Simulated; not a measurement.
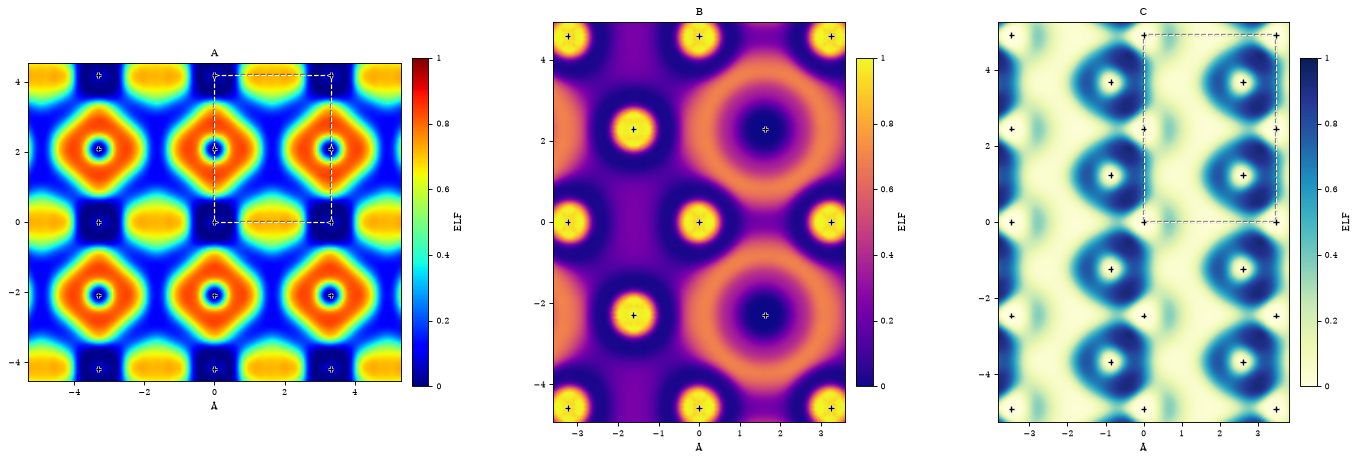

The ELF of 3 systems, each on a plane through atoms (crosses mark nuclei in the plane).

These are results of DFT PBE, scalar-relativistic, plane waves, PAW, not measurements.

System 1: Li₃Sb, the (011) plane of the conventional cell. Space group Fm-3m; changed on purpose from its base cell (volume × 0.97).

System 2: BN, the (110) plane of the conventional cell. Space group F-43m; a structure from a database of computed crystals, not necessarily the ambient phase; changed on purpose from its base cell (volume × 0.88); computed pressure about 60 GPa in this cell.

```yaml
crystal:
  lattice:
    - [3.47349, 0.00000, 0.00000]
    - [0.00000, 0.00000, -3.47349]
    - [0.00000, 3.47349, 0.00000]
  atoms:
    - { symbol: B, position: [0.50000, 0.50000, 0.00000] }
    - { symbol: B, position: [0.00000, 0.50000, 0.50000] }
    - { symbol: B, position: [0.00000, 0.00000, 0.00000] }
    - { symbol: B, position: [0.50000, 0.00000, 0.50000] }
    - { symbol: N, position: [0.75000, 0.75000, 0.25000] }
    - { symbol: N, position: [0.25000, 0.75000, 0.75000] }
    - { symbol: N, position: [0.25000, 0.25000, 0.25000] }
    - { symbol: N, position: [0.75000, 0.25000, 0.75000] }
```

System 3: AlN, the (100) plane of the conventional cell. Space group P6₃/mmc; a cell that goes back to a database of computed crystals (as listed there, or changed since), not necessarily the ambient phase.

Which map belongs to which system?

Answer. Panel A is system 3, AlN: the plane holds Al and N. Al–N (2.09 Å): the ELF peaks at about 0.85 in the valence shell of N, 0.8 Å from its nucleus, and is about 0.75 at the midpoint. Panel B is system 1, Li₃Sb: the plane holds Li and Sb. Li–Sb (2.81 Å): the ELF peaks at about 0.70 in the valence shell of Sb, 1.4 Å from its nucleus, and is about 0.70 at the midpoint. Panel C is system 2, BN: the plane holds B and N. B–N (1.50 Å): the ELF peaks at about 0.95 between the atoms (a shared but strongly polarised pair).

Time and hardware: 3 timed runs behind this (PBE single point; inputs of 2 to 4 atoms) took 1.4 to 2.8 s of wall time each, on one thread of Arm Neoverse V1. Launch command: `dft run input.yaml --threads 1 --pin off --max-ram 2560MiB --backend cpu --events-out ev --progress --plain --runs-dir out`. The hosts were shared, and the program was a development build.
